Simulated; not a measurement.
## Nudged elastic band, with input and output: Ge (part 1 of 3)

The run: nudged elastic band of Ge (defect cell, 33 atoms in the cell). Method and program: DFT PBE, scalar-relativistic, plane waves, PAW.

The structure derives from an entry of the Crystallography Open Database. The run did not end well.

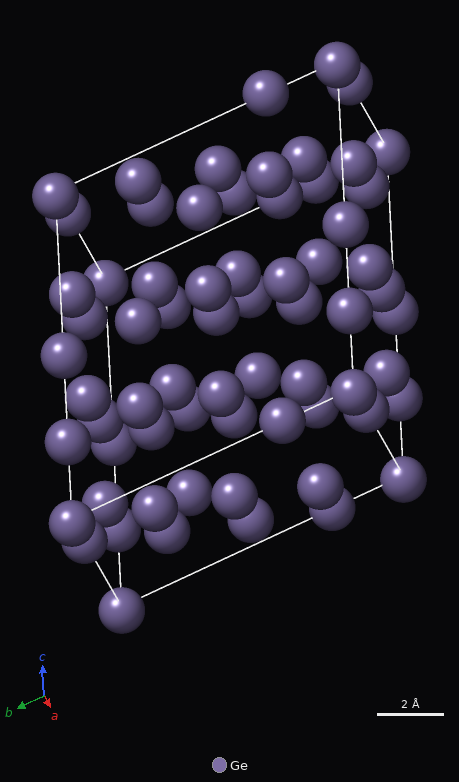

The structure as given in the input (spheres-only view of the cell of the calculation, seen at an oblique angle).

The input
```yaml
crystal:
  lattice:
    - [5.7610728661, -5.7610728661, -5.7610728661]
    - [-5.7610728661, 5.7610728661, -5.7610728661]
    - [5.7610728661, 5.7610728661, 5.7610728661]
  atoms:
    - { symbol: Ge, position: [0.7450858922, -0.0001182024, 0.2451191163] }
    - { symbol: Ge, position: [0.7449281198, 0.7448342143, 0.5000392238] }
    - { symbol: Ge, position: [0.4998344009, 0.2500010092, 0.2499963529] }
    - { symbol: Ge, position: [0.7499361113, 0.4999884146, 0.7500772815] }
    - { symbol: Ge, position: [0.4877784387, 3.99931e-05, 0.4999958887] }
    - { symbol: Ge, position: [0.7500125886, 0.2500760327, -9.22734e-05] }
    - { symbol: Ge, position: [0.5000045509, 0.7499709894, 0.7499514653] }
    - { symbol: Ge, position: [0.2501067661, 0.4999844205, 0.2500748746] }
    - { symbol: Ge, position: [0.2548246374, 0.254815595, 0.5000036471] }
    - { symbol: Ge, position: [0.5119940131, 0.5122301408, 0.0119844412] }
    - { symbol: Ge, position: [1.0000730743, 0.7448685753, 0.2450448304] }
    - { symbol: Ge, position: [0.2549849562, -0.0002143735, 0.7549522271] }
    - { symbol: Ge, position: [0.2500320731, 0.7501128855, 3.69858e-05] }
    - { symbol: Ge, position: [-0.0003256639, 0.486850881, 0.4998583225] }
    - { symbol: Ge, position: [-3.24979e-05, 0.2548204731, 0.754897735] }
    - { symbol: Ge, position: [8.3971e-06, 0.0001853406, -0.0120231342] }
    - { symbol: Ge, position: [0.7471396652, 0.2496563396, 0.2471623509] }
    - { symbol: Ge, position: [0.7364212593, 2.29653e-05, 0.4999546956] }
    - { symbol: Ge, position: [0.4975004274, 0.4974732799, 0.2497334757] }
    - { symbol: Ge, position: [0.7476845921, 0.7476643158, 0.7502979197] }
    - { symbol: Ge, position: [0.5024020929, 0.2524481707, 0.5000264008] }
    - { symbol: Ge, position: [0.7497877914, 0.4975577352, -0.0024128584] }
    - { symbol: Ge, position: [0.5025761, -1.0092e-06, 0.7523894362] }
    - { symbol: Ge, position: [0.2502077641, 0.7475496133, 0.2475752026] }
    - { symbol: Ge, position: [0.2523989615, 0.5023714146, 0.5000197889] }
    - { symbol: Ge, position: [0.497500304, 0.7500669775, -0.0024953753] }
    - { symbol: Ge, position: [-0.0001277869, -7.54009e-05, 0.2365569977] }
    - { symbol: Ge, position: [0.2632935933, 0.2632979303, 0.763380482] }
    - { symbol: Ge, position: [0.2522524937, 2.9769e-06, 0.002473022] }
    - { symbol: Ge, position: [-5.58528e-05, 0.735637447, 0.4999621808] }
    - { symbol: Ge, position: [-4.5509e-06, 0.5024610752, 0.7526478386] }
    - { symbol: Ge, position: [2.12672e-05, 0.2525316953, 0.0025021242] }
    - { symbol: Ge, position: [-0.0004220263, -0.0013334827, 0.4999126706] }
basis:
  ecutwfc: 420
  xc_grid: 2
kpoints:
  mp_grid: { grid: [3, 3, 3], shift: [0.0, 0.0, 0.0] }
hamiltonian:
  xc: pbe
scf:
  occupations: { method: gaussian, width: 0.1 }
output:
  forces: true
neb:
  images: 5
  f_tol: 0.05
  max_iterations: 70
  order_check: false
  final_atoms:
    - { symbol: Ge, position: [0.7622084747, 0.0120315312, 0.2620231342] }
    - { symbol: Ge, position: [0.7500195241, 0.7500530856, 0.5000485347] }
    - { symbol: Ge, position: [0.5000758997, 0.2499950873, 0.2499630142] }
    - { symbol: Ge, position: [0.7369925585, 0.4998160135, 0.7501416775] }
    - { symbol: Ge, position: [0.4999111331, -0.0001411702, 0.4999227185] }
    - { symbol: Ge, position: [0.7500046564, 0.2498380481, 3.6471e-06] }
    - { symbol: Ge, position: [0.5048119478, 0.7548209903, 0.7499963529] }
    - { symbol: Ge, position: [0.2502456996, 0.5000095719, 0.2380155588] }
    - { symbol: Ge, position: [0.2499227381, 0.2450697671, 0.495102265] }
    - { symbol: Ge, position: [0.5047626814, 0.4999667759, 0.0048808837] }
    - { symbol: Ge, position: [1.0001683061, 0.750104862, 0.2500922734] }
    - { symbol: Ge, position: [0.2500441044, -0.01221745, 0.7500041113] }
    - { symbol: Ge, position: [0.249823745, 0.7550282439, 0.0049551696] }
    - { symbol: Ge, position: [-0.0051666006, 0.5000327291, 0.4950477729] }
    - { symbol: Ge, position: [-0.0052050095, 0.244888896, 0.7499607762] }
    - { symbol: Ge, position: [-9.0454e-05, 3.18916e-05, -7.48746e-05] }
    - { symbol: Ge, position: [0.7475299549, 0.2497794717, 0.247526978] }
    - { symbol: Ge, position: [0.747366396, -0.0026133276, 0.4997020803] }
    - { symbol: Ge, position: [0.5025623527, 0.4999956792, 0.2524953753] }
    - { symbol: Ge, position: [0.7523516257, 0.7523791726, 0.7499802111] }
    - { symbol: Ge, position: [0.4998132366, 0.2473476105, 0.4973521614] }
    - { symbol: Ge, position: [0.7524939887, 0.4999773144, 0.0028376491] }
    - { symbol: Ge, position: [0.5024217699, 0.0023756921, 0.7499735992] }
    - { symbol: Ge, position: [0.2499705935, 0.7522006498, 0.2524128584] }
    - { symbol: Ge, position: [0.2499174483, 0.4999131113, 0.486619518] }
    - { symbol: Ge, position: [0.5133676014, 0.7633152155, 0.0134430023] }
    - { symbol: Ge, position: [2.95711e-05, -0.0024808571, 0.2474978758] }
    - { symbol: Ge, position: [0.2500682698, 0.2364665637, 0.7500453044] }
    - { symbol: Ge, position: [0.2499744107, 0.0026325615, 0.0024247974] }
    - { symbol: Ge, position: [-0.0023904454, 0.7501866638, 0.4976105638] }
    - { symbol: Ge, position: [-0.0143247338, 0.4999819664, 0.7500378192] }
    - { symbol: Ge, position: [-0.0022601958, 0.2477669517, 0.0002665243] }
    - { symbol: Ge, position: [0.2487538467, 0.4996653031, 0.7500873294] }
```

Run as:
```bash
dft run input.yaml --threads 4 --pin off --max-ram 10240MiB --backend cpu --events-out ev --progress --plain --runs-dir out
```

The program's output
```
Warning: neb: disabling space-group detection — the band's intermediate images generally break the endpoint symmetry, so no spatial operation reduces the k-mesh or symmetrises the density, except that a semilocal band can use its path's symmetry ahead of convergence; time reversal is kept, so that k and −k are solved as one point where they differ and the mesh holds both, and exact exchange and, on two spinor components, a DFT+U term hold to it where the run has them: on two components no moment then forms, and a state that bears one, which a typed moment (crystal.atoms[].spin; refused beside efield: under a hybrid functional) reaches, can lie lower, under hf by electronvolts; crystal.symmetry.detect: false (a key that needs symmetry detection or time reversal refuses this as the deck is read) with time_reversal: false beside it drops time reversal too
Engine: dft, x86_64-unknown-linux-gnu
Pseudopotentials: kind: paw
Pseudopotential: Ge, paw, valence charge 14, recommended cutoff 420 eV (normal), Ge.paw
Functional definition: PBE
  parameter kappa = 0.804
  parameter beta = 0.06672455060314922
  exchange = pbe_x(kappa = kappa, mu = beta*pi^2/3)
  correlation = pbe_c(beta = beta)
NEB image 0
Crystal: 33 atoms, lattice volume = 764.839 Å³
Basis set: ecut = 420 eV, 14915 PW (Γ), exchange–correlation on 144×144×144 points (8 copies of the dense FFT grid, shifted against one another)
Bands: 278, of which v1, the nominal top of the filled ones, is band 231 counted from 1 (230 counted from 0)
Symmetry: 1 space group operations
k-points: 14 of 27 (time reversal used)
Non-local potential: Ge, projectors of the file, l = 0: 2, l = 1: 2, l = 2: 3, l = 3: 1
PAW form: soft (Blöchl's): semilocal exchange-correlation on the pseudo side does not see the compensation charge
PAW one-centre angular grid: Ge, 590 points (default); XC on 64 Gauss nodes
Initial density: superposition of atomic densities (neutral atoms: chi_scale 0, normalization atom), corrected by the library's trained network
Initial wavefunctions: pseudopotential atomic-orbital guess
Functional: x = pbe(κ = 0.804, μ = 0.2195149727645171), c = pbe(β = 0.06672455060314922)
SCF iter   1: F=—  HF=-141731.143230 eV  |F-HF|=—  |Δ(HF+E_count)|=         —  Δρ=1.98e-3  dr2=4.36e-2  ethr=1.77e-3  ⟨swp⟩=6.0  Hψ=13828  notcnv=0
preconditioner: auto → LDOS  [metal: Δε(μ)=0.025 eV  Ē_g=22.279 eV  σ=0.100 eV  W_gap=0.14  n_scr=200 (ndim 8)  ℏωp=28.9 eV  f_vac=0.083  D(μ)=13.34/eV (n_scr^D=78)  β→1.0]
SCF iter   2: F=—  HF=-141731.139476 eV  |F-HF|=—  |Δ(HF+E_count)|=   3.75e-3  Δρ=1.42e-3  dr2=1.07e-2  ethr=9.44e-6  ⟨swp⟩=2.0  Hψ=7723  notcnv=0  defer=10
SCF iter   3: F=—  HF=-141731.130266 eV  |F-HF|=—  |Δ(HF+E_count)|=   9.21e-3  Δρ=4.69e-4  dr2=1.41e-3  ethr=2.32e-6  ⟨swp⟩=2.0  Hψ=6655  notcnv=0  defer=10
SCF iter   4: F=—  HF=-141731.129623 eV  |F-HF|=—  |Δ(HF+E_count)|=   6.43e-4  Δρ=1.77e-4  dr2=2.81e-4  ethr=3.05e-7  ⟨swp⟩=2.0  Hψ=6655  notcnv=0  defer=10
SCF iter   5: F=—  HF=-141731.129611 eV  |F-HF|=—  |Δ(HF+E_count)|=   1.17e-5  Δρ=5.26e-5  dr2=2.42e-5  ethr=6.07e-8  ⟨swp⟩=2.0  Hψ=6671  notcnv=0  defer=10
SCF iter   6: F=—  HF=-141731.129427 eV  |F-HF|=—  |Δ(HF+E_count)|=   1.84e-4  Δρ=1.19e-5  dr2=4.84e-6  ethr=5.24e-9  ⟨swp⟩=2.0  Hψ=6598  notcnv=0  defer=10
SCF iter   7: F=—  HF=-141731.129426 eV  |F-HF|=—  |Δ(HF+E_count)|=   5.56e-7  Δρ=5.79e-6  dr2=6.83e-7  ethr=1.05e-9  ⟨swp⟩=2.0  Hψ=6671  notcnv=0  defer=10
SCF iter   8: F=—  HF=-141731.129426 eV  |F-HF|=—  |Δ(HF+E_count)|=   1.07e-7  Δρ=3.00e-6  dr2=2.69e-7  ethr=1.48e-10  ⟨swp⟩=2.0  Hψ=6655  notcnv=0  defer=10
SCF iter   9: F=-141731.129426 eV  HF=-141731.129426 eV  |F-HF|=8.41e-9  |Δ(HF+E_count)|=   5.20e-8  Δρ=7.91e-7  dr2=7.24e-9  ethr=2.16e-11  ⟨swp⟩=2.0  Hψ=11550  notcnv=0
SCF 1 converged in 9 iterations: F = -141731.129426 eV  dr2 = 7.24e-9
  greatest PAW one-centre occupation: 0.998 electrons in one spin orbital (limit 2), on the Ge atom at site 32 (counted from 0), in its partial waves of l = 2
NSCF: frozen V_eff on 14 k-points
NEB image 6
SCF iter   1: F=—  HF=-141731.143209 eV  |F-HF|=—  |Δ(HF+E_count)|=         —  Δρ=1.98e-3  dr2=4.36e-2  ethr=1.77e-3  ⟨swp⟩=6.0  Hψ=13854  notcnv=0
SCF iter   2: F=—  HF=-141731.139559 eV  |F-HF|=—  |Δ(HF+E_count)|=   3.65e-3  Δρ=1.43e-3  dr2=1.08e-2  ethr=9.44e-6  ⟨swp⟩=2.0  Hψ=7723  notcnv=0  defer=4
SCF iter   3: F=—  HF=-141731.130255 eV  |F-HF|=—  |Δ(HF+E_count)|=   9.30e-3  Δρ=4.67e-4  dr2=1.40e-3  ethr=2.34e-6  ⟨swp⟩=2.0  Hψ=6655  notcnv=0  defer=4
SCF iter   4: F=—  HF=-141731.129622 eV  |F-HF|=—  |Δ(HF+E_count)|=   6.34e-4  Δρ=1.76e-4  dr2=2.79e-4  ethr=3.04e-7  ⟨swp⟩=2.0  Hψ=6655  notcnv=0  defer=4
SCF iter   5: F=—  HF=-141731.129607 eV  |F-HF|=—  |Δ(HF+E_count)|=   1.42e-5  Δρ=5.23e-5  dr2=2.41e-5  ethr=6.04e-8  ⟨swp⟩=2.0  Hψ=6672  notcnv=0  defer=4
SCF iter   6: F=—  HF=-141731.129427 eV  |F-HF|=—  |Δ(HF+E_count)|=   1.81e-4  Δρ=1.19e-5  dr2=4.84e-6  ethr=5.22e-9  ⟨swp⟩=2.0  Hψ=6598  notcnv=0  defer=4
SCF iter   7: F=—  HF=-141731.129426 eV  |F-HF|=—  |Δ(HF+E_count)|=   5.62e-7  Δρ=5.80e-6  dr2=6.86e-7  ethr=1.05e-9  ⟨swp⟩=2.0  Hψ=6671  notcnv=0  defer=4
SCF iter   8: F=—  HF=-141731.129426 eV  |F-HF|=—  |Δ(HF+E_count)|=   1.07e-7  Δρ=3.01e-6  dr2=2.72e-7  ethr=1.49e-10  ⟨swp⟩=2.0  Hψ=6655  notcnv=0  defer=4
SCF iter   9: F=-141731.129426 eV  HF=-141731.129426 eV  |F-HF|=8.27e-9  |Δ(HF+E_count)|=   5.30e-8  Δρ=7.88e-7  dr2=7.29e-9  ethr=2.16e-11  ⟨swp⟩=2.0  Hψ=11551  notcnv=0
SCF 2 converged in 9 iterations: F = -141731.129426 eV  dr2 = 7.29e-9
[... from here on the iterations of each SCF are left out, up to the last one ...]
NSCF: frozen V_eff on 14 k-points
NEB end point (image 0): max|allowed force component| = 1.552e-2 eV/Å (the criterion of neb.relax_end_points is 1.000e-2)
NEB end point (image 6): max|allowed force component| = 1.552e-2 eV/Å (the criterion of neb.relax_end_points is 1.000e-2)
NEB image 1
preconditioner: auto → LDOS  [metal: Δε(μ)=0.080 eV  Ē_g=22.305 eV  σ=0.100 eV  W_gap=0.43  n_scr=200 (ndim 8)  ℏωp=28.9 eV  f_vac=0.082  D(μ)=6.86/eV (n_scr^D=18)  β→1.0]
SCF 3 converged in 10 iterations: F = -141729.768356 eV  dr2 = 8.44e-8
NEB image 2
preconditioner: auto → LDOS  [metal: Δε(μ)=0.058 eV  Ē_g=22.377 eV  σ=0.100 eV  W_gap=0.32  n_scr=200 (ndim 8)  ℏωp=28.9 eV  f_vac=0.082  D(μ)=3.79/eV (n_scr^D=12)  β→1.0]
SCF 4 converged in 11 iterations: F = -141722.590821 eV  dr2 = 4.05e-8
NEB image 3
preconditioner: auto → LDOS  [metal: Δε(μ)=0.066 eV  Ē_g=22.436 eV  σ=0.100 eV  W_gap=0.36  n_scr=200 (ndim 8)  ℏωp=28.9 eV  f_vac=0.084  D(μ)=5.35/eV (n_scr^D=18)  β→1.0]
SCF 5 converged in 10 iterations: F = -141715.025630 eV  dr2 = 5.09e-8
NEB image 4
preconditioner: auto → LDOS  [metal: Δε(μ)=0.060 eV  Ē_g=22.377 eV  σ=0.100 eV  W_gap=0.33  n_scr=200 (ndim 8)  ℏωp=28.9 eV  f_vac=0.082  D(μ)=3.74/eV (n_scr^D=12)  β→1.0]
SCF 6 converged in 11 iterations: F = -141722.521056 eV  dr2 = 3.97e-8
NEB image 5
preconditioner: auto → LDOS  [metal: Δε(μ)=0.080 eV  Ē_g=22.306 eV  σ=0.100 eV  W_gap=0.43  n_scr=200 (ndim 8)  ℏωp=28.9 eV  f_vac=0.082  D(μ)=6.79/eV (n_scr^D=18)  β→1.0]
SCF 7 converged in 10 iterations: F = -141729.748998 eV  dr2 = 9.52e-8
NEB iter   1: max|band force component| = 5.517e1 eV/Å  barrier→ = 16.1038 eV  barrier← = 16.1038 eV  Δτ_max = 0.2000 Å  (70 SCF iters)
NEB image 1
Initial density: handed on by an earlier stage of this run
Initial wavefunctions: those handed on with the density
preconditioner: auto → LDOS  [metal: Δε(μ)=0.041 eV  Ē_g=22.291 eV  σ=0.100 eV  W_gap=0.23  n_scr=200 (ndim 8)  ℏωp=28.9 eV  f_vac=0.070  D(μ)=8.19/eV (n_scr^D=42)  β→1.0]
SCF 8 converged in 10 iterations: F = -141730.828195 eV  dr2 = 3.05e-8
NEB image 2
preconditioner: auto → LDOS  [metal: Δε(μ)=0.104 eV  Ē_g=22.327 eV  σ=0.100 eV  W_gap=0.45  n_scr=200 (ndim 8)  ℏωp=28.9 eV  f_vac=0.072  D(μ)=4.34/eV (n_scr^D=12)  β→1.0]
SCF 9 converged in 10 iterations: F = -141728.808283 eV  dr2 = 5.71e-8
NEB image 3
preconditioner: auto → LDOS  [metal: Δε(μ)=0.055 eV  Ē_g=22.361 eV  σ=0.100 eV  W_gap=0.30  n_scr=200 (ndim 8)  ℏωp=28.9 eV  f_vac=0.073  D(μ)=9.48/eV (n_scr^D=42)  β→1.0]
SCF 10 converged in 10 iterations: F = -141724.389517 eV  dr2 = 8.42e-8
NEB image 4
preconditioner: auto → LDOS  [metal: Δε(μ)=0.098 eV  Ē_g=22.327 eV  σ=0.100 eV  W_gap=0.43  n_scr=200 (ndim 8)  ℏωp=28.9 eV  f_vac=0.072  D(μ)=4.39/eV (n_scr^D=12)  β→1.0]
SCF 11 converged in 10 iterations: F = -141728.766874 eV  dr2 = 5.51e-8
NEB image 5
preconditioner: auto → LDOS  [metal: Δε(μ)=0.055 eV  Ē_g=22.293 eV  σ=0.100 eV  W_gap=0.28  n_scr=200 (ndim 8)  ℏωp=28.9 eV  f_vac=0.070  D(μ)=7.93/eV (n_scr^D=42)  β→1.0]
SCF 12 converged in 10 iterations: F = -141730.824343 eV  dr2 = 3.58e-8
NEB iter   2: max|band force component| = 2.570e1 eV/Å  barrier→ = 6.7399 eV  barrier← = 6.7399 eV  Δτ_max = 0.1943 Å  (50 SCF iters)
[... from here on the SCF iterations and repeated set-up lines of each step are left out, up to the last step ...]
NEB image 1
SCF 13 converged in 9 iterations: F = -141730.896683 eV  dr2 = 1.73e-8
NEB image 2
SCF 14 converged in 8 iterations: F = -141729.990211 eV  dr2 = 6.75e-8
NEB image 3
SCF 15 converged in 10 iterations: F = -141728.044282 eV  dr2 = 8.50e-8
NEB image 4
SCF 16 converged in 8 iterations: F = -141729.970755 eV  dr2 = 6.70e-8
NEB image 5
SCF 17 converged in 9 iterations: F = -141730.890783 eV  dr2 = 1.71e-8
NEB iter   3: max|band force component| = 1.292e1 eV/Å  barrier→ = 3.0851 eV  barrier← = 3.0851 eV  Δτ_max = 0.1357 Å  (44 SCF iters)
NEB image 1
SCF 18 converged in 9 iterations: F = -141730.936100 eV  dr2 = 2.00e-8
NEB image 2
SCF 19 converged in 9 iterations: F = -141730.478224 eV  dr2 = 1.20e-8
NEB image 3
SCF 20 converged in 11 iterations: F = -141729.774998 eV  dr2 = 1.89e-8
NEB image 4
SCF 21 converged in 9 iterations: F = -141730.469125 eV  dr2 = 1.45e-8
NEB image 5
SCF 22 converged in 9 iterations: F = -141730.926891 eV  dr2 = 1.90e-8
NEB iter   4: max|band force component| = 5.922e0 eV/Å  barrier→ = 1.3544 eV  barrier← = 1.3544 eV  Δτ_max = 0.1957 Å  (47 SCF iters)
NEB image 1
preconditioner: auto → LDOS  [metal: Δε(μ)=0.041 eV  Ē_g=22.289 eV  σ=0.100 eV  W_gap=0.22  n_scr=200 (ndim 8)  ℏωp=28.9 eV  f_vac=0.070  D(μ)=6.57/eV (n_scr^D=18)  β→1.0]
SCF 23 converged in 9 iterations: F = -141730.908077 eV  dr2 = 1.75e-8
NEB image 2
preconditioner: auto → LDOS  [metal: Δε(μ)=0.040 eV  Ē_g=22.293 eV  σ=0.100 eV  W_gap=0.22  n_scr=200 (ndim 8)  ℏωp=28.9 eV  f_vac=0.071  D(μ)=5.54/eV (n_scr^D=18)  β→1.0]
SCF 24 converged in 9 iterations: F = -141730.584688 eV  dr2 = 3.15e-8
NEB image 3
preconditioner: auto → LDOS  [metal: Δε(μ)=0.041 eV  Ē_g=22.282 eV  σ=0.100 eV  W_gap=0.22  n_scr=200 (ndim 8)  ℏωp=28.9 eV  f_vac=0.070  D(μ)=10.06/eV (n_scr^D=54)  β→1.0]
SCF 25 converged in 10 iterations: F = -141730.422960 eV  dr2 = 6.07e-8
NEB image 4
preconditioner: auto → LDOS  [metal: Δε(μ)=0.032 eV  Ē_g=22.292 eV  σ=0.100 eV  W_gap=0.18  n_scr=200 (ndim 8)  ℏωp=28.9 eV  f_vac=0.071  D(μ)=5.85/eV (n_scr^D=18)  β→1.0]
SCF 26 converged in 9 iterations: F = -141730.587858 eV  dr2 = 3.14e-8
NEB image 5
preconditioner: auto → LDOS  [metal: Δε(μ)=0.041 eV  Ē_g=22.289 eV  σ=0.100 eV  W_gap=0.23  n_scr=200 (ndim 8)  ℏωp=28.9 eV  f_vac=0.070  D(μ)=6.48/eV (n_scr^D=18)  β→1.0]
SCF 27 converged in 9 iterations: F = -141730.896820 eV  dr2 = 1.65e-8
NEB iter   5: max|band force component| = 2.609e0 eV/Å  barrier→ = 0.7065 eV  barrier← = 0.7065 eV  Δτ_max = 0.1919 Å  (46 SCF iters)
NEB image 1
preconditioner: auto → LDOS  [metal: Δε(μ)=0.041 eV  Ē_g=22.291 eV  σ=0.100 eV  W_gap=0.22  n_scr=200 (ndim 8)  ℏωp=28.9 eV  f_vac=0.070  D(μ)=6.83/eV (n_scr^D=18)  β→1.0]
SCF 28 converged in 9 iterations: F = -141730.875130 eV  dr2 = 2.49e-8
NEB image 2
preconditioner: auto → LDOS  [metal: Δε(μ)=0.046 eV  Ē_g=22.290 eV  σ=0.100 eV  W_gap=0.25  n_scr=200 (ndim 8)  ℏωp=28.9 eV  f_vac=0.071  D(μ)=6.65/eV (n_scr^D=18)  β→1.0]
SCF 29 converged in 10 iterations: F = -141730.706302 eV  dr2 = 2.02e-8
NEB image 3
preconditioner: auto → LDOS  [metal: Δε(μ)=0.024 eV  Ē_g=22.279 eV  σ=0.100 eV  W_gap=0.13  n_scr=200 (ndim 8)  ℏωp=28.9 eV  f_vac=0.069  D(μ)=10.90/eV (n_scr^D=54)  β→1.0]
SCF 30 converged in 10 iterations: F = -141730.727341 eV  dr2 = 2.81e-8
NEB image 4
iter 1 solved again at ethr=4.28e-5 eV; its pass at ethr=3.10e-3 eV (dr2=1.98e-1 eV) is discarded
```

A run of the PBE path search behind this (33 atoms in its input) was stopped at its time limit after 58 min of wall time on 4 threads of Intel Xeon Platinum 8259CL (Skylake/Cascade Lake), with a peak memory of 9.3 GiB. The host was shared, so the time is rough. The program was a development build.
